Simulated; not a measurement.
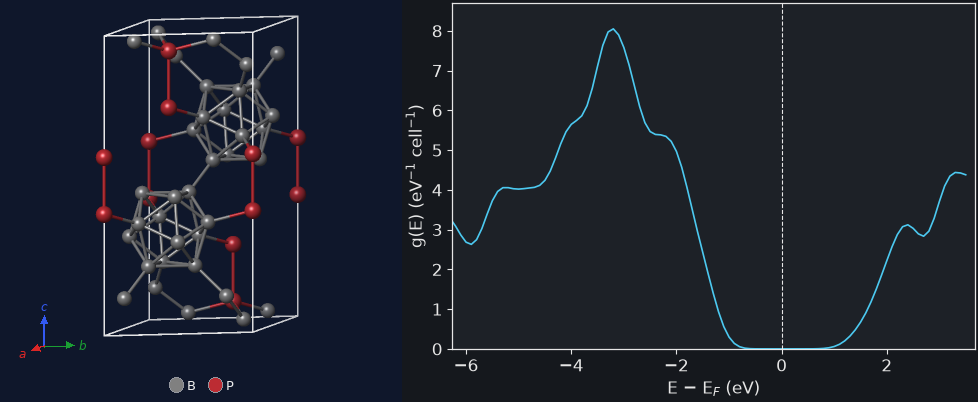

Density of states, beside the structure. Energies are counted from the Fermi level. The DOS curve is built from the levels of the k mesh with Gaussians 0.55 eV wide, which also blur the band edges; ripples of that width can come from the mesh.

The material is B6P, space group R-3m (No. 166), 14 atoms in the primitive cell, relaxed with r2SCAN; a = 5.980 Å, c = 11.830 Å (hexagonal axes).

PBE, built-in PAW set, no spin polarisation, no spin-orbit coupling, 6×6×6 k mesh, 420 eV cutoff.

Q: Is there a gap at the Fermi level, and how wide?

A: There is a gap; over the k points computed it is 2.49 eV.

Q: Where is the tallest peak of the filled states in the window?

A: Within the window shown, the tallest peak of the filled states lies 1.9 eV under the valence-band top, at about 8.1 states per eV and cell.

LDA, GGA and most meta-GGA functionals understate gaps. The cell comes from a database of computed structures, and whether it is the stable form of this composition wasn't checked.

Time and hardware: the PBE band structure behind this (14 atoms in its input) needed 19 s of wall time on one NVIDIA H100 GPU, with 2 threads of AMD EPYC 7R13 (Zen 3). The host was shared, so the time is rough. The program was a development build.
